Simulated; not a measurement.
Ta3N (slab)

```
CELL_PARAMETERS angstrom
2.92740 0.00000 0.00000
-1.46370 2.53521 0.00000
0.00000 0.00000 21.78043
ATOMIC_POSITIONS crystal
Ta 0.66667 0.33333 0.18365
Ta 0.33333 0.66667 0.29339
Ta 0.00000 0.00000 0.40313
N 0.22222 0.77778 0.59459
```

A point of a scan over the structure, not its minimum; PAW files of the earlier set (soft_1); spin-polarised.

All numbers below come from DFT LDA, scalar-relativistic, plane waves, PAW.

In a PAW calculation such maps are meaningful between the atoms, not at the nuclei.

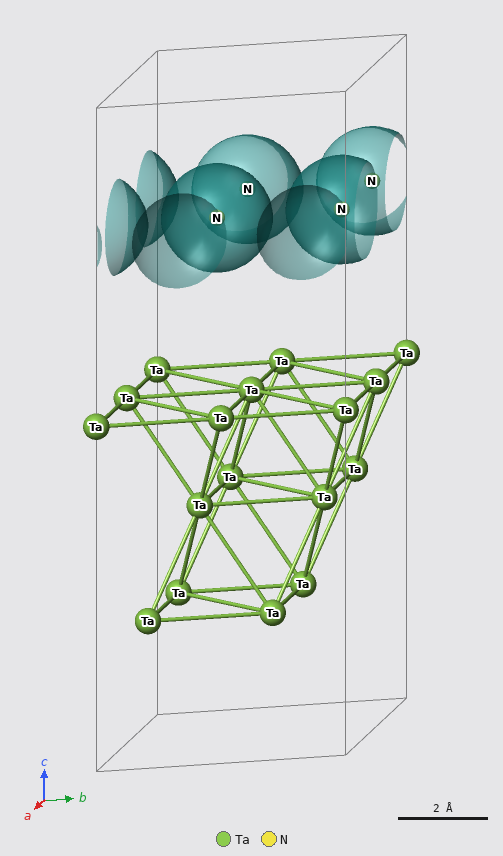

Figure 1. Isosurface of the spin density (up minus down) at +0.05 e/Å³ (teal), seen slightly off an axis. Sticks mark near contacts.

Describe the spin distribution.

The largest spin moments sit on N: +2.7 μB in one cell of 4 atoms: a single local moment. The cell of the calculation (4 atoms) carries 2.9 μB of net spin moment.

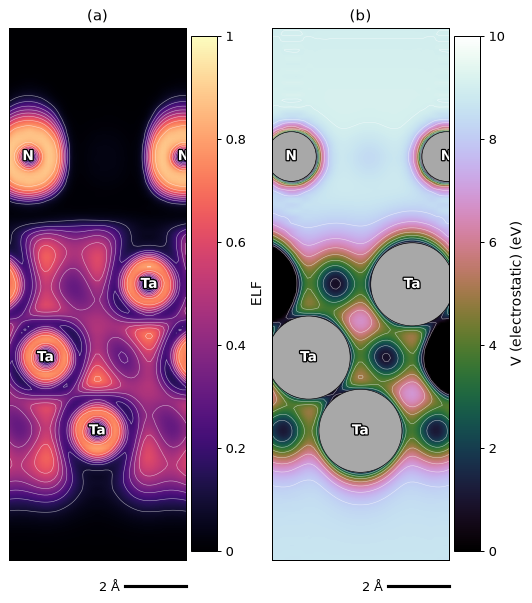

Figure 2. (a) ELF; (b) electrostatic potential (local pseudopotential plus Hartree) felt by an electron on the (110) plane of the calculation cell, a cut from vacuum to vacuum. Grey discs cover the atomic cores in the potential map.

What do the fields say about this system?

The plane passes through Ta and N nuclei.
Ta–Ta (2.93 Å): the ELF is about 0.30 at the midpoint.
The features right at Ta lie inside the PAW spheres, where the map follows smoothed inner orbitals and isn't to be read closely.
Outside the cores the potential energy rises away from the atoms and is highest in the vacuum; its zero is arbitrary.

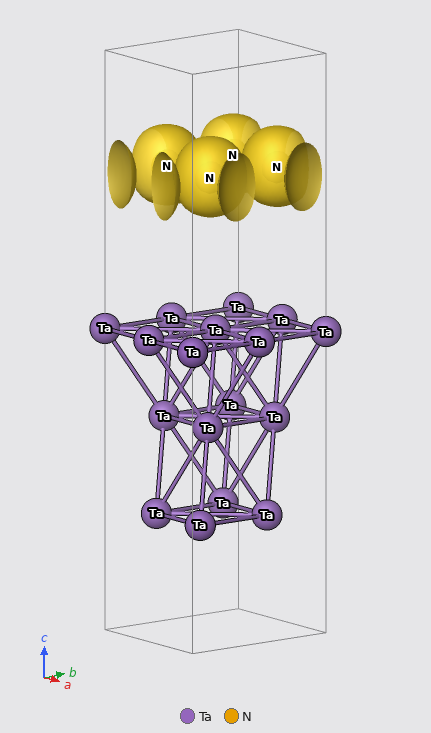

Figure 3. Isosurface of the electron localisation function at 0.75 (yellow), seen slightly off an axis. Core shells and regions of very low density are left out. Sticks mark near contacts.

What do the ELF domains correspond to?

The surface consists of one region wrapped around N (its valence shell), counted in one cell of 4 atoms. Counts are for one cell; the picture repeats the cell along the surface. Along the contacts the grid gives the following. N–N (2.93 Å): the ELF is about 0.05 at the midpoint: no shared electron pair shows on this line.

Does the calculation make it a metal, or give it a gap?

It is gapless in this calculation (a metal or semimetal).

Cost: the LDA single point behind this (4 atoms in its input) needed 56 s of wall time on one thread of Arm Neoverse V2, with a peak memory of 0.45 GiB. The command was `dft run input.yaml --threads 1 --pin off --max-ram 3072MiB --backend cpu --events-out ev --progress --plain --runs-dir out`. The host was shared with other jobs. The program was a development build.
